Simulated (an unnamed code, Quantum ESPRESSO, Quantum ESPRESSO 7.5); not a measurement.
# Charging Nb(100), 5 layers

Wanted: the capacitance of Nb(100), 5 layers by the effective screening medium.

Main program and level: Quantum ESPRESSO 7.5; plane-wave DFT, PBEsol, GBRV ultrasoft pseudopotentials (geometry by the unnamed code with PAW datasets; geometry under PBE).

**Measured values to reproduce.**

For Nb (clean (100) face), “Anisotropic work function of elemental crystals” (2019, arxiv:1902.07811) quotes earlier work: work function (clean (100) face) 3.97 eV.

### 1. Set-up

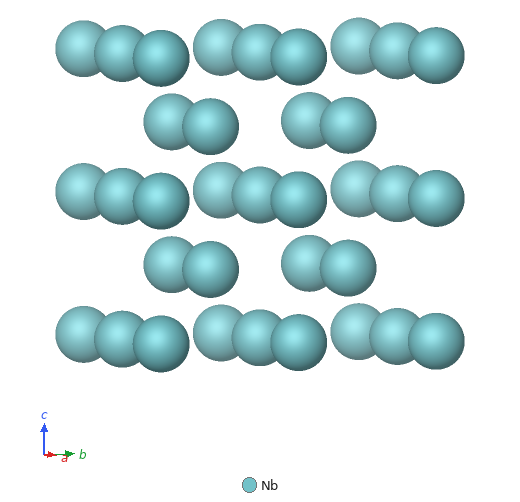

Start, viewed from the side, with the c axis up; niobium teal. 2×2×1 cells are drawn. Some periodic images of atoms are drawn too.

The cell holds 5 atoms: 5 Nb. Its edges and angles: a = 3.300 Å, b = 3.300 Å, c = 21.600 Å, α = 90.0°, β = 90.0°, γ = 90.0°. It derives from Nb. Vacuum lies along c.

### 2. Relaxation with the unnamed code

A relaxation in the unnamed code fixes the structure of this slab for the runs on it.

Contents of input.yaml:

```yaml
crystal:
  lattice:
    - [3.3, 0.0, 0.0]
    - [0.0, 3.3, 0.0]
    - [0.0, 0.0, 21.6]
  atoms:
    - { symbol: Nb, position: [0.0, 0.0, 0.3472222222] }
    - { symbol: Nb, position: [0.5, 0.5, 0.4236111111] }
    - { symbol: Nb, position: [0.0, 0.0, 0.5] }
    - { symbol: Nb, position: [0.5, 0.5, 0.5763888889] }
    - { symbol: Nb, position: [0.0, 0.0, 0.6527777778] }
kpoints:
  mp_grid: { grid: [8, 8, 1] }
hamiltonian:
  xc: pbe
scf:
  occupations: { method: fermi_dirac, width: 0.1 }
  convergence: { dr2_threshold: 1.0e-08 }
efield:
  axis: 3
  dipole_correction: true
  ramp_position: 0.97
  ramp_width: 0.04
relax:
  f_tol: 0.01
  constraints: [{ sites: [0, 1, 2] }]
output:
  write_potential: true
  write_density: true
  volumetric_format: npy
```

The run is started by

```
$ dft run input.yaml --threads 4 --pin off --max-ram 8192MiB --backend cpu --events-out ev --progress --plain --runs-dir out
```

Numbers of over 12 decimals in the logs are rounded to 6 here.

The log of the run:

```text
Engine: dft, aarch64-unknown-linux-gnu
Pseudopotentials: kind: paw
Pseudopotential: Nb, paw, valence charge 13, recommended cutoff 420 eV (normal), Nb.paw
Functional definition: PBE
  parameter kappa = 0.804
  parameter beta = 0.066725
  exchange = pbe_x(kappa = kappa, mu = beta*pi^2/3)
  correlation = pbe_c(beta = beta)
Crystal: 5 atoms, lattice volume = 235.224 Å³
Basis set: ecut = 420 eV, 4633 PW (Γ), exchange–correlation on 48×48×300 points (8 copies of the dense FFT grid, shifted against one another)
Bands: 39, of which v1, the nominal top of the filled ones, is band 33 counted from 1 (32 counted from 0)
Symmetry: 8 space group operations
k-points: 15 of 64
Non-local potential: Nb, projectors of the file, l = 0: 3, l = 1: 2, l = 2: 2, l = 3: 1
PAW form: soft (Blöchl's): semilocal exchange-correlation on the pseudo side does not see the compensation charge
PAW one-centre angular grid: Nb, 590 points (default); XC on 64 Gauss nodes
Initial density: superposition of atomic densities (neutral atoms: chi_scale 0, normalization atom), corrected by the library's trained network
Initial wavefunctions: pseudopotential atomic-orbital guess
Functional: x = pbe(κ = 0.804, μ = 0.219515), c = pbe(β = 0.066725)
SCF iter   1: F=—  HF=-22758.154751 eV  |F-HF|=—  |Δ(HF+E_count)|=         —  Δρ=8.84e-3  dr2=2.54e0  ethr=1.77e-3  p=-0.001 e·Å  D=-1.10e-3 V/Å  ΔV_dip=0.02 eV  dr2_dipole=1.38e-3  V_vac-E_F(+/−)=3.99/3.96 eV  ⟨swp⟩=8.2  Hψ=2733  notcnv=0
efield: sawtooth ramp at fractional position 0.9700 (set: `efield.ramp_position`, or a place that a band, a saddle search or an elastic batch's reference lends), width 0.0400; the density the first Hamiltonian is built on has a dipole p = -0.001 e·Å; the dipole correction subtracts the counter field D = -1.10e-3 V/Å, which shifts the + side's vacuum level by +0.02 eV against the − side's; the planar-averaged density in the ramp window peaks in size at 5.9e-5 e/Å³
preconditioner: auto → LDOS  [metal: Δε(μ)=0.047 eV  Ē_g=2.892 eV  σ=0.100 eV  W_gap=0.12  n_scr=42 (ndim 8)  ℏωp=12.1 eV  f_vac=0.515  D(μ)=6.48/eV (n_scr^D=50)  β→1.0]
SCF iter   2: F=—  HF=-22758.092065 eV  |F-HF|=—  |Δ(HF+E_count)|=   6.27e-2  Δρ=5.68e-3  dr2=9.04e-1  ethr=1.77e-3  p=0.000 e·Å  D=1.09e-4 V/Å  ΔV_dip=-0.00 eV  dr2_dipole=9.16e-5  V_vac-E_F(+/−)=3.62/3.62 eV  ⟨swp⟩=2.6  Hψ=805  notcnv=0
SCF iter   3: F=—  HF=-22758.063990 eV  |F-HF|=—  |Δ(HF+E_count)|=   2.81e-2  Δρ=7.78e-4  dr2=3.81e-3  ethr=1.39e-3  p=-0.000 e·Å  D=-1.74e-4 V/Å  ΔV_dip=0.00 eV  dr2_dipole=6.02e-5  V_vac-E_F(+/−)=3.72/3.72 eV  ⟨swp⟩=1.9  Hψ=652  notcnv=0
SCF iter   4: F=—  HF=-22758.065676 eV  |F-HF|=—  |Δ(HF+E_count)|=   1.69e-3  Δρ=3.98e-4  dr2=8.93e-4  ethr=5.87e-6  p=0.000 e·Å  D=1.36e-6 V/Å  ΔV_dip=-0.00 eV  dr2_dipole=9.08e-7  V_vac-E_F(+/−)=3.71/3.71 eV  ⟨swp⟩=2.3  Hψ=809  notcnv=0
SCF iter   5: F=—  HF=-22758.065635 eV  |F-HF|=—  |Δ(HF+E_count)|=   4.09e-5  Δρ=1.15e-4  dr2=6.37e-5  ethr=1.37e-6  p=-0.000 e·Å  D=-1.82e-6 V/Å  ΔV_dip=0.00 eV  dr2_dipole=1.20e-7  V_vac-E_F(+/−)=3.71/3.71 eV  ⟨swp⟩=2.1  Hψ=790  notcnv=0
SCF iter   6: F=—  HF=-22758.065638 eV  |F-HF|=—  |Δ(HF+E_count)|=   3.50e-6  Δρ=3.20e-5  dr2=2.45e-5  ethr=9.80e-8  p=0.000 e·Å  D=4.40e-6 V/Å  ΔV_dip=-0.00 eV  dr2_dipole=5.06e-8  V_vac-E_F(+/−)=3.71/3.71 eV  ⟨swp⟩=2.4  Hψ=810  notcnv=0
SCF iter   7: F=—  HF=-22758.065638 eV  |F-HF|=—  |Δ(HF+E_count)|=   4.41e-8  Δρ=1.17e-5  dr2=7.47e-7  ethr=3.77e-8  p=0.000 e·Å  D=3.86e-6 V/Å  ΔV_dip=-0.00 eV  dr2_dipole=5.33e-9  V_vac-E_F(+/−)=3.72/3.72 eV  ⟨swp⟩=1.7  Hψ=615  notcnv=0
SCF iter   8: F=—  HF=-22758.065720 eV  |F-HF|=—  |Δ(HF+E_count)|=   8.14e-5  Δρ=4.22e-6  dr2=2.50e-7  ethr=1.15e-9  p=0.000 e·Å  D=5.64e-6 V/Å  ΔV_dip=-0.00 eV  dr2_dipole=3.78e-10  V_vac-E_F(+/−)=3.72/3.72 eV  ⟨swp⟩=2.7  Hψ=936  notcnv=0
SCF iter   9: F=-22758.065720 eV  HF=-22758.065720 eV  |F-HF|=5.33e-9  |Δ(HF+E_count)|=   2.71e-8  Δρ=1.72e-6  dr2=9.67e-9  ethr=1.54e-11  p=0.000 e·Å  D=5.83e-6 V/Å  ΔV_dip=-0.00 eV  dr2_dipole=1.40e-10  V_vac-E_F(+/−)=3.72/3.72 eV  ⟨swp⟩=8.7  Hψ=4525  notcnv=0
SCF 1 converged in 9 iterations: F = -22758.065720 eV  dr2 = 9.67e-9
  greatest PAW one-centre occupation: 0.998 electrons in one spin orbital (limit 2), on the Nb atom at site 3 (counted from 0), in its partial waves of l = 0
relax step   1: F+E_penalty+E_count = -22758.06571987 eV  Δ(F+E_penalty+E_count) = +0.000e0 eV  max|allowed force component| = 1.211e0 eV/Å  Δτ_max = 0.0000 Å  (9 SCF iters, accepted)
Initial density: handed on by an earlier stage of this run
Initial wavefunctions: those handed on with the density
SCF iter   1: F=—  HF=-22758.299730 eV  |F-HF|=—  |Δ(HF+E_count)|=         —  Δρ=1.54e-2  dr2=3.59e0  ethr=3.10e-3  p=0.000 e·Å  D=5.83e-6 V/Å  ΔV_dip=-0.00 eV  dr2_dipole=8.86e-1  V_vac-E_F(+/−)=3.80/3.80 eV  ⟨swp⟩=6.1  Hψ=1583  notcnv=0
efield: sawtooth ramp at fractional position 0.9700 (set: `efield.ramp_position`, or a place that a band, a saddle search or an elastic batch's reference lends), width 0.0400; the density the first Hamiltonian is built on has a dipole p = 0.000 e·Å; the dipole correction subtracts the counter field D = 5.83e-6 V/Å, which shifts the + side's vacuum level by -0.00 eV against the − side's; the planar-averaged density in the ramp window peaks in size at 4.1e-6 e/Å³
preconditioner: auto → LDOS  [metal: Δε(μ)=0.058 eV  Ē_g=2.937 eV  σ=0.100 eV  W_gap=0.14  n_scr=42 (ndim 8)  ℏωp=12.1 eV  f_vac=0.519  D(μ)=5.64/eV (n_scr^D=34)  β→1.0]
SCF iter   2: F=—  HF=-22758.162713 eV  |F-HF|=—  |Δ(HF+E_count)|=   1.37e-1  Δρ=7.15e-3  dr2=3.75e-1  ethr=3.10e-3  p=0.005 e·Å  D=4.20e-3 V/Å  ΔV_dip=-0.09 eV  dr2_dipole=3.65e-5  V_vac-E_F(+/−)=3.66/3.75 eV  ⟨swp⟩=2.3  Hψ=878  notcnv=0
SCF iter   3: F=—  HF=-22758.132612 eV  |F-HF|=—  |Δ(HF+E_count)|=   3.01e-2  Δρ=2.24e-3  dr2=6.10e-2  ethr=5.77e-4  p=0.007 e·Å  D=5.75e-3 V/Å  ΔV_dip=-0.12 eV  dr2_dipole=7.51e-3  V_vac-E_F(+/−)=3.62/3.74 eV  ⟨swp⟩=2.1  Hψ=869  notcnv=0
SCF iter   4: F=—  HF=-22758.128873 eV  |F-HF|=—  |Δ(HF+E_count)|=   3.74e-3  Δρ=4.43e-4  dr2=1.34e-3  ethr=9.38e-5  p=0.008 e·Å  D=6.51e-3 V/Å  ΔV_dip=-0.14 eV  dr2_dipole=8.88e-6  V_vac-E_F(+/−)=3.59/3.73 eV  ⟨swp⟩=2.1  Hψ=758  notcnv=0
SCF iter   5: F=—  HF=-22758.128615 eV  |F-HF|=—  |Δ(HF+E_count)|=   2.58e-4  Δρ=1.16e-4  dr2=8.88e-5  ethr=2.06e-6  p=0.010 e·Å  D=7.47e-3 V/Å  ΔV_dip=-0.16 eV  dr2_dipole=1.78e-6  V_vac-E_F(+/−)=3.57/3.73 eV  ⟨swp⟩=2.3  Hψ=813  notcnv=0
[...]
SCF iter   5: F=—  HF=-22758.197609 eV  |F-HF|=—  |Δ(HF+E_count)|=   1.24e-4  Δρ=8.28e-5  dr2=4.50e-5  ethr=6.81e-7  p=0.010 e·Å  D=7.52e-3 V/Å  ΔV_dip=-0.16 eV  dr2_dipole=8.57e-6  V_vac-E_F(+/−)=3.57/3.73 eV  ⟨swp⟩=2.5  Hψ=868  notcnv=0
SCF iter   6: F=—  HF=-22758.197594 eV  |F-HF|=—  |Δ(HF+E_count)|=   1.57e-5  Δρ=3.85e-5  dr2=1.62e-5  ethr=6.93e-8  p=0.009 e·Å  D=6.91e-3 V/Å  ΔV_dip=-0.15 eV  dr2_dipole=3.98e-6  V_vac-E_F(+/−)=3.58/3.73 eV  ⟨swp⟩=2.5  Hψ=1000  notcnv=0
SCF iter   7: F=—  HF=-22758.197594 eV  |F-HF|=—  |Δ(HF+E_count)|=   2.02e-7  Δρ=1.06e-5  dr2=1.07e-6  ethr=2.50e-8  p=0.009 e·Å  D=6.61e-3 V/Å  ΔV_dip=-0.14 eV  dr2_dipole=8.15e-8  V_vac-E_F(+/−)=3.59/3.73 eV  ⟨swp⟩=2.1  Hψ=770  notcnv=0
SCF iter   8: F=—  HF=-22758.197674 eV  |F-HF|=—  |Δ(HF+E_count)|=   8.03e-5  Δρ=4.10e-6  dr2=7.57e-8  ethr=1.65e-9  p=0.008 e·Å  D=6.53e-3 V/Å  ΔV_dip=-0.14 eV  dr2_dipole=6.87e-9  V_vac-E_F(+/−)=3.59/3.73 eV  ⟨swp⟩=2.3  Hψ=848  notcnv=0
SCF iter   9: F=-22758.197674 eV  HF=-22758.197674 eV  |F-HF|=4.00e-9  |Δ(HF+E_count)|=   2.27e-8  Δρ=1.02e-6  dr2=7.38e-9  ethr=1.54e-11  p=0.008 e·Å  D=6.51e-3 V/Å  ΔV_dip=-0.14 eV  dr2_dipole=3.41e-10  V_vac-E_F(+/−)=3.59/3.73 eV  ⟨swp⟩=10.2  Hψ=4273  notcnv=0
SCF 3 converged in 9 iterations: F = -22758.197674 eV  dr2 = 7.38e-9
relax step   3: F+E_penalty+E_count = -22758.19767403 eV  Δ(F+E_penalty+E_count) = -6.900e-2 eV  max|allowed force component| = 2.004e-1 eV/Å  Δτ_max = 0.1236 Å  (9 SCF iters, accepted)
[...]
relax step   4: F+E_penalty+E_count = -22758.19944964 eV  Δ(F+E_penalty+E_count) = -1.776e-3 eV  max|allowed force component| = 9.377e-2 eV/Å  Δτ_max = 0.0445 Å  (9 SCF iters, accepted)
SCF iter   1: F=—  HF=-22758.202109 eV  |F-HF|=—  |Δ(HF+E_count)|=         —  Δρ=1.66e-3  dr2=3.66e-2  ethr=9.00e-4  p=0.009 e·Å  D=6.54e-3 V/Å  ΔV_dip=-0.14 eV  dr2_dipole=4.70e-3  V_vac-E_F(+/−)=3.59/3.73 eV  ⟨swp⟩=1.9  Hψ=873  notcnv=0
efield: sawtooth ramp at fractional position 0.9700 (set: `efield.ramp_position`, or a place that a band, a saddle search or an elastic batch's reference lends), width 0.0400; the density the first Hamiltonian is built on has a dipole p = 0.009 e·Å; the dipole correction subtracts the counter field D = 6.54e-3 V/Å, which shifts the + side's vacuum level by -0.14 eV against the − side's; the planar-averaged density in the ramp window peaks in size at 2.4e-6 e/Å³
preconditioner: auto → LDOS  [metal: Δε(μ)=0.032 eV  Ē_g=2.900 eV  σ=0.100 eV  W_gap=0.08  n_scr=42 (ndim 8)  ℏωp=12.1 eV  f_vac=0.521  D(μ)=5.68/eV (n_scr^D=34)  β→1.0]
SCF iter   2: F=—  HF=-22758.200983 eV  |F-HF|=—  |Δ(HF+E_count)|=   1.13e-3  Δρ=7.94e-4  dr2=1.18e-2  ethr=5.64e-5  p=0.010 e·Å  D=7.79e-3 V/Å  ΔV_dip=-0.17 eV  dr2_dipole=1.39e-3  V_vac-E_F(+/−)=3.56/3.73 eV  ⟨swp⟩=1.2  Hψ=708  notcnv=0
SCF iter   3: F=—  HF=-22758.200578 eV  |F-HF|=—  |Δ(HF+E_count)|=   4.04e-4  Δρ=1.89e-4  dr2=5.32e-4  ethr=1.81e-5  p=0.009 e·Å  D=6.90e-3 V/Å  ΔV_dip=-0.15 eV  dr2_dipole=7.07e-5  V_vac-E_F(+/−)=3.58/3.73 eV  ⟨swp⟩=2.0  Hψ=656  notcnv=0
SCF iter   4: F=—  HF=-22758.200538 eV  |F-HF|=—  |Δ(HF+E_count)|=   3.98e-5  Δρ=4.16e-5  dr2=1.45e-5  ethr=8.18e-7  p=0.009 e·Å  D=6.87e-3 V/Å  ΔV_dip=-0.15 eV  dr2_dipole=4.28e-6  V_vac-E_F(+/−)=3.58/3.73 eV  ⟨swp⟩=2.2  Hψ=796  notcnv=0
SCF iter   5: F=—  HF=-22758.200531 eV  |F-HF|=—  |Δ(HF+E_count)|=   7.27e-6  Δρ=9.45e-6  dr2=5.75e-7  ethr=2.24e-8  p=0.009 e·Å  D=6.79e-3 V/Å  ΔV_dip=-0.15 eV  dr2_dipole=1.11e-7  V_vac-E_F(+/−)=3.58/3.73 eV  ⟨swp⟩=2.8  Hψ=958  notcnv=0
SCF iter   6: F=—  HF=-22758.200613 eV  |F-HF|=—  |Δ(HF+E_count)|=   8.20e-5  Δρ=4.31e-6  dr2=2.55e-7  ethr=8.84e-10  p=0.009 e·Å  D=6.73e-3 V/Å  ΔV_dip=-0.15 eV  dr2_dipole=1.42e-7  V_vac-E_F(+/−)=3.58/3.73 eV  ⟨swp⟩=2.6  Hψ=955  notcnv=0
SCF iter   7: F=—  HF=-22758.200613 eV  |F-HF|=—  |Δ(HF+E_count)|=  2.11e-10  Δρ=1.52e-6  dr2=3.37e-8  ethr=3.92e-10  p=0.009 e·Å  D=6.70e-3 V/Å  ΔV_dip=-0.14 eV  dr2_dipole=1.72e-9  V_vac-E_F(+/−)=3.58/3.73 eV  ⟨swp⟩=2.2  Hψ=750  notcnv=0
SCF iter   8: F=-22758.200613 eV  HF=-22758.200613 eV  |F-HF|=1.06e-9  |Δ(HF+E_count)|=   1.56e-9  Δρ=4.37e-7  dr2=1.59e-9  ethr=1.54e-11  p=0.009 e·Å  D=6.70e-3 V/Å  ΔV_dip=-0.14 eV  dr2_dipole=7.56e-12  V_vac-E_F(+/−)=3.58/3.73 eV  ⟨swp⟩=9.5  Hψ=4043  notcnv=0
SCF 5 converged in 8 iterations: F = -22758.200613 eV  dr2 = 1.59e-9
relax step   5: F+E_penalty+E_count = -22758.20061322 eV  Δ(F+E_penalty+E_count) = -1.164e-3 eV  max|allowed force component| = 5.883e-3 eV/Å  Δτ_max = 0.0212 Å  (8 SCF iters, accepted)
NSCF: frozen V_eff on 15 k-points
the band table was solved once a step of the walk had ended and its energy, with any forces and stress, was formed, with the checks that follow a solve (2536 applications of the Hamiltonian). They found nothing against the state; the energy, forces and stress were not computed again (output.eigenvalues in the input reference)
WARN: The output density's exchange-correlation potential varies sharply where the density is thin. Do not read a vacuum level from v_tot or v_xc, or from such a field of the output density. On a cell that repeats whose density bears no net charge and no dipole along the vacuum's axis use v_es (v_loc + v_h of the components); under efield.dipole_correction with no amplitude use v_es + v_field, which holds any externa [...]
SCF converged after 8 iterations
Free energy (F): -22758.200613 eV
Harris-Foulkes:  -22758.200613 eV  (|F-HF|=1.06e-9)
Internal energy: -22758.000585 eV  (E = F + TS)
E sigma→0 (E₀):  -22758.100599 eV
Entropy (-TS):   -0.200029 eV (-40.006 meV/atom)
Fermi energy:    4.772232 eV
Dipole field:    D = 0.006699 V/Å  (p = 0.008709 e·Å, saw-weighted, corrected)
Work function:   Φ+ = 3.5849 eV   Φ− = 3.7296 eV
Levels:          The Fermi level and band energies are counted from a zero that moves with the ramp; work functions are not
--- Per-component energies (eV) ---
  E_band       = -1197.947823
  E_kinetic    = 1967.297376
  E_local      = -53175.021755  (includes V_loc(G=0)·N_el)
  E_nonlocal   = 602.136995
  E_hartree    = 25502.692758
  E_xc         = -873.315318
  E_vxc        = -1058.765017  (∫ρ·V_xc dr)
  E_paw        = -15367.537145  (= ΣΔE_a)
  E_vpaw       = -538.903675  (= ΣTr[D̂ρ^β])
  E_aug_tail   = 0.000034  (compensation charges beyond the density's cutoff)
  E_efield     = 0.000029  (sawtooth field / dipole correction)
  E_vefield    = -0.083473  (∫n·V_field dr)
  E_ewald      = 18585.746442
  E_smearing   = -0.200029  (= −TS)
  E_closure    = -0.000000  (closes the sum)
  Σ components = -22758.200613   (vs F -22758.200613, Δ=0.00e0)
--- Forces (eV/Å), atoms counted from 1 ---
  atom   1  Nb    -0.00000000     0.00000000     1.29594281
  atom   2  Nb     0.00000000     0.00000000    -1.27451667
  atom   3  Nb     0.00000000     0.00000000    -0.02048552
  atom   4  Nb     0.00000000     0.00000000     0.00494611
  atom   5  Nb     0.00000000     0.00000000    -0.00588347
  max |Σ_I F_I| component: 3.26e-6 eV/Å
--- Band table (eV; the first three rows and the last of 15) ---
  k-point 0: bands = [... 29 lower, 4.9529, 4.9597, 4.9597, 5.0134, 5.1648, 5.1648, 5.5974, 5.6533, ... 2 higher]
  k-point 1: bands = [... 29 lower, 4.4675, 4.6185, 4.7900, 4.9651, 5.1272, 5.2690, 5.4068, 5.6926, ... 2 higher]
  k-point 2: bands = [... 29 lower, 4.0288, 4.1644, 4.5920, 4.6204, 4.9333, 5.1109, 5.9972, 6.2068, ... 2 higher]
  k-point 14: bands = [... 29 lower, 3.7743, 3.7743, 4.9475, 4.9475, 6.9852, 6.9886, 6.9886, 7.0424, ... 2 higher]
--- Relaxed structure (5 steps of the walk, 5 accepted, 0 SCFs on fresh bases) ---
  F+E_penalty+E_count = -22758.20061322 eV   max|allowed force component| = 5.883e-3 eV/Å
  atoms:
    - { symbol: Nb, position: [0.0, 0.0, 0.3472222222] }
    - { symbol: Nb, position: [0.5, 0.5, 0.4236111111] }
    - { symbol: Nb, position: [0.0, 0.0, 0.5] }
    - { symbol: Nb, position: [0.5, 0.5, 0.578461] }
    - { symbol: Nb, position: [0, 0.0, 0.645109] }
```

Elapsed: 15 s, on 4 threads of Arm Neoverse V1, shared host; peak memory 0.55 GiB; 57 s of CPU time.

Relaxation path:

| step | energy less that of the first step (eV) | largest force component (eV/Å) |
| --- | --- | --- |
| 1 | 0.0000 | 1.2108 |
| 2 | -0.0630 | 1.2553 |
| 3 | -0.1320 | 0.2004 |
| 4 | -0.1337 | 0.0938 |
| 5 | -0.1349 | 0.0059 |

Forces are held to the 8 operations that the run works with; a distortion that breaks them can't arise in this run.

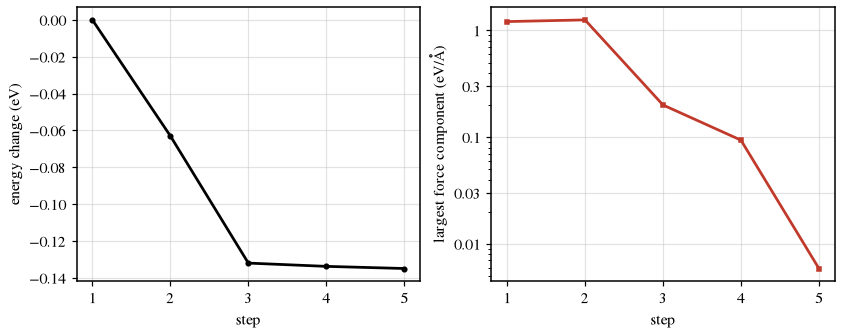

Energy and largest force along the relaxation.

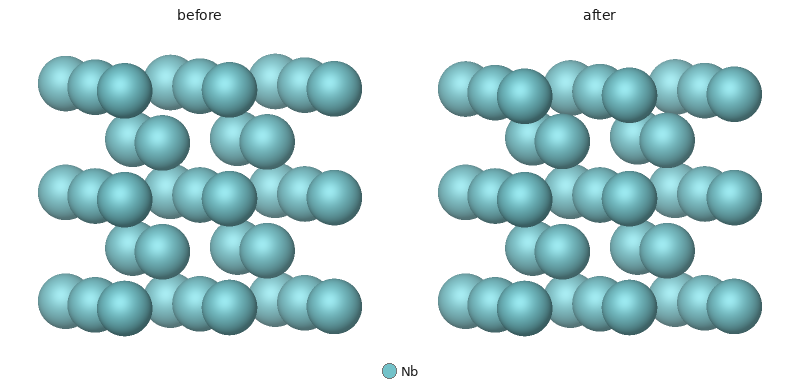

Before and after, at one scale.

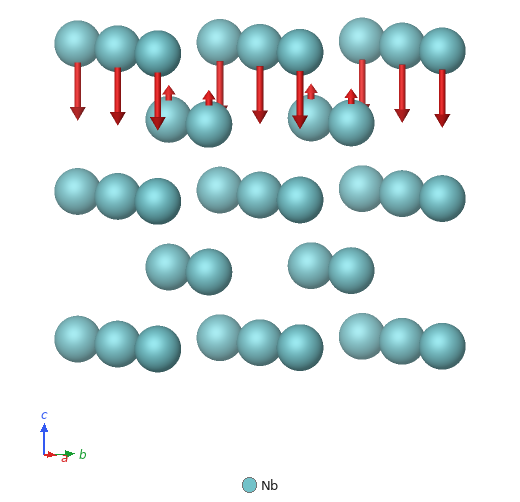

Displacements in the relaxation, exaggerated; the longest in the cell stands for 0.17 Å. 2×2×1 cells are drawn. Some periodic images of atoms are drawn too.

The atoms that moved most (Å):

| atom | dx | dy | dz | length |
| --- | --- | --- | --- | --- |
| Nb5 | 0.000 | 0.000 | -0.166 | 0.166 |
| Nb4 | 0.000 | 0.000 | 0.045 | 0.045 |

Final coordinates:

```xyz
5
Lattice="3.3000 0.0000 0.0000 0.0000 3.3000 0.0000 0.0000 0.0000 21.6000" Properties=species:S:1:pos:R:3
Nb    0.0000    0.0000    7.5000
Nb    1.6500    1.6500    9.1500
Nb    0.0000    0.0000   10.8000
Nb    1.6500    1.6500   12.4947
Nb    0.0000    0.0000   13.9344
```

The relaxation lowers the energy by 27 meV an atom. Held were the atoms numbered 1, 2 and 3; the forces quoted are those on the free ones.

Numbers from this step:

```
free energy                     : -22758.2006 eV
energy at zero smearing         : -22758.1006 eV
smearing term TS                : 0.2000 eV
Fermi energy                    : 4.772 eV
symmetry operations             : 8
work function of the upper face : 3.585 eV
work function of the lower face : 3.730 eV
dipole along the normal         : 0.008709 e·Å
```

[end of part 1 of 6]

[Logs are printed without paths, hosts, clocks, repeated set-up lines and the standing remarks that a program may print on its own settings, such as how far it seeks lower states.]

[Hosts, paths, dates, database ids (printed as entryN), source tags and the programs' standing remarks are cut or masked in the printed files.]

[Maps of the electrostatic potential energy from the unnamed code leave out the sawtooth potential of an applied field or a dipole correction, so their vacuum need not be flat; planar profiles and work functions include it.]
